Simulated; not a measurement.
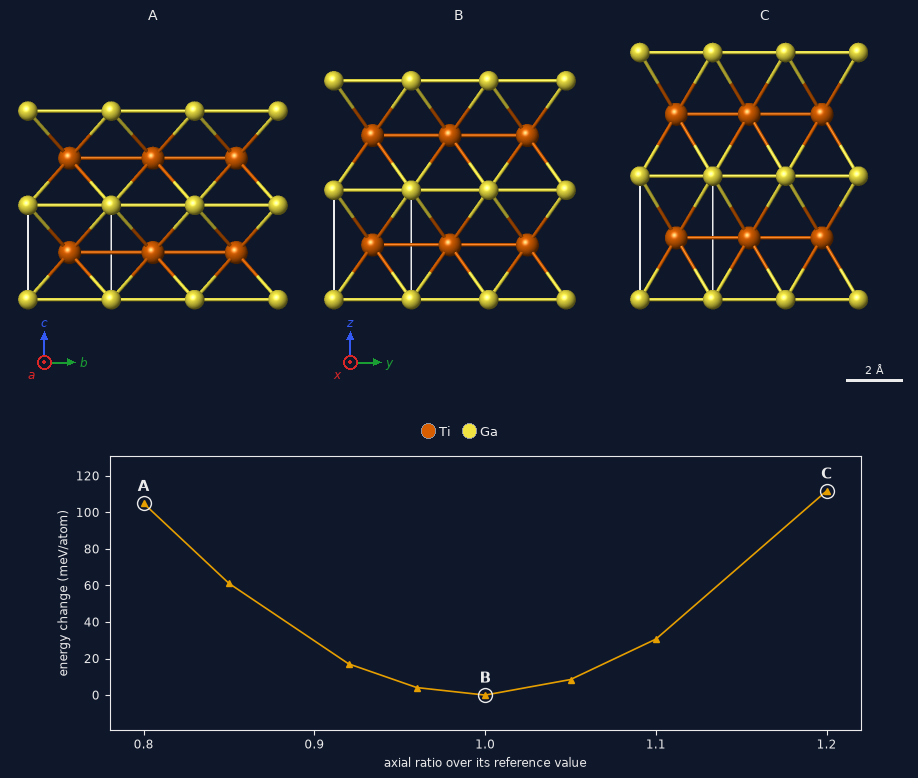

A scan of a crystal of TiGa (P4/mmm): the ratio of the cell's length along z to its lengths across, counted as 1 for the reference, is changed at fixed volume (a c/a path), with the atoms kept at their fractional coordinates. x, y and z are the Cartesian axes of the input. The lettered frames are marked on the plot. A ball-and-stick model of the cell of the calculation, repeated 3 × 3 × 2 with one cell outlined, seen along the a axis.

All numbers below come from an electronic-structure code, DFT PBE, scalar-relativistic, plane waves, PAW. Set-up: plane-wave cutoff 420 eV; k-point mesh 18 × 18 × 14; occupations gaussian; smearing width 0.15 eV; no spin polarisation. Energies (free energies at the smearing named) are counted from the cell as listed in its source, which wasn't relaxed.

**Describe the profile.**

The lowest computed point lies at the relative ratio 1.00 (0.0 meV/atom). At the ends of the scan the energy is 104.9 meV/atom (0.80) and 111.7 meV/atom (1.20). The unrelaxed reference is under a pressure of 2.4 GPa. The distortion keeps the space group P4/mmm. At the relative ratio 0.80 the cell of the drawing goes a 2.796 → 3.012 Å, b 2.796 → 3.012 Å, c 3.953 → 3.406 Å.

Time and hardware: 8 of the runs behind this (PBE single point; inputs of 2 atoms) needed 9.9 to 13 s of wall time each (median 10 s), on one thread (processor not recorded). The program was a development build.
